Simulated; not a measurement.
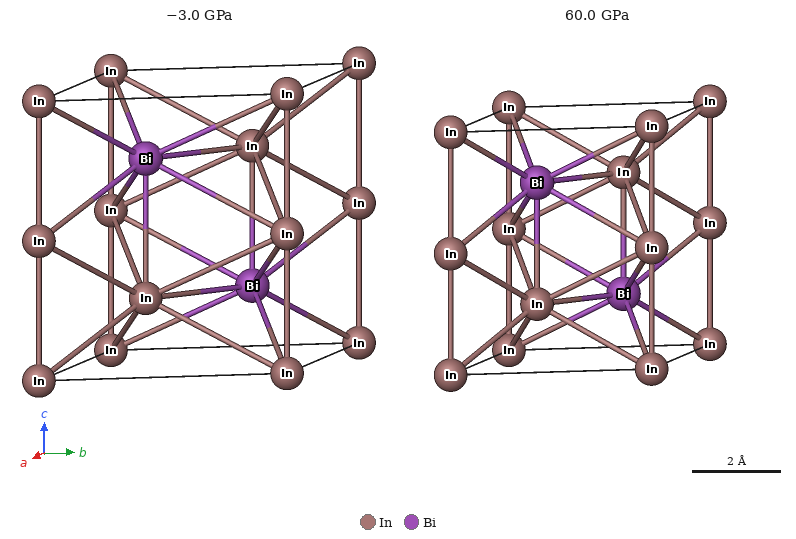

A crystal of In₂Bi (set up in P6_3/mmc), relaxed (cell and atoms) at several target pressures. The picture shows the first and the last member. The picture is a ball-and-stick view of the cell of the calculation, seen slightly off an axis.

Computed with an electronic-structure code: DFT r2SCAN, scalar-relativistic, plane waves, PAW. Settings: plane-wave cutoff 500 eV; k-point mesh 6 × 6 × 6 at −3.0 to 8.0, 12 × 12 × 6 at 15.0 to 60.0 GPa; occupations gaussian; smearing width 0.1 eV; no spin polarisation; cell and atoms relaxed; force threshold 0.008 eV/Å.

| pressure (GPa) | volume (Å³/atom) | a (Å) | c (Å) |
| --- | --- | --- | --- |
| −3.0 | 32.148 | 5.866 | 6.473 |
| 0.0 | 29.211 | 5.641 | 6.359 |
| 3.0 | 27.349 | 5.480 | 6.310 |
| 8.0 | ? | ? | ? |
| 15.0 | 23.383 | 5.144 | 6.122 |
| 30.0 | 20.968 | 4.964 | 5.896 |
| 60.0 | 18.320 | 4.751 | 5.622 |

### One row is withheld. What does the calculation give there?

Murnaghan's form V = V₀(1 + B′P/B₀)^(−1/B′), with V₀ = 29.211 Å³ from the row at zero pressure, fits the other rows with B₀ = 38.9 GPa and B′ = 4.46 (largest miss 0.068 Å³). At 8.0 GPa it gives 29.211 × (1 + 4.46 × 8.0/38.9)^(−1/4.46) = 25.245 Å³ per atom. The calculation gives 25.274 Å³/atom (a = 5.322 Å, c = 6.182 Å). The estimate is 0.029 Å³/atom too low. From the first member to the last: Bi–In 3.753 → 3.082 Å, In–In 3.753 → 3.082 Å, Bi–In 3.387 → 2.743 Å.

The whole series:

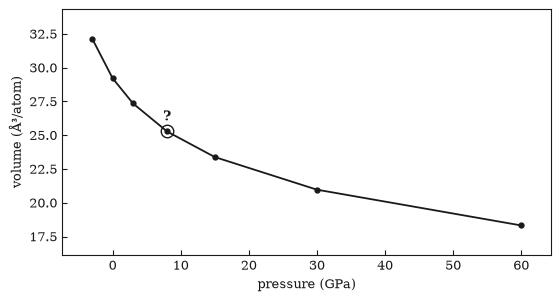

Whether another phase lies lower wasn't checked.

Run times: 7 of the runs behind this (inputs of 6 atoms) needed 2 to 6.7 min of wall time each (median 5.8 min), on one thread of Arm Neoverse V1. For example: r2SCAN cell relaxation, 5 min. Launch command: `dft run input.yaml --threads 1 --pin off --max-ram 2560MiB --backend cpu --events-out ev --progress --plain --runs-dir out`. The hosts were shared with other jobs. The program was a development build.
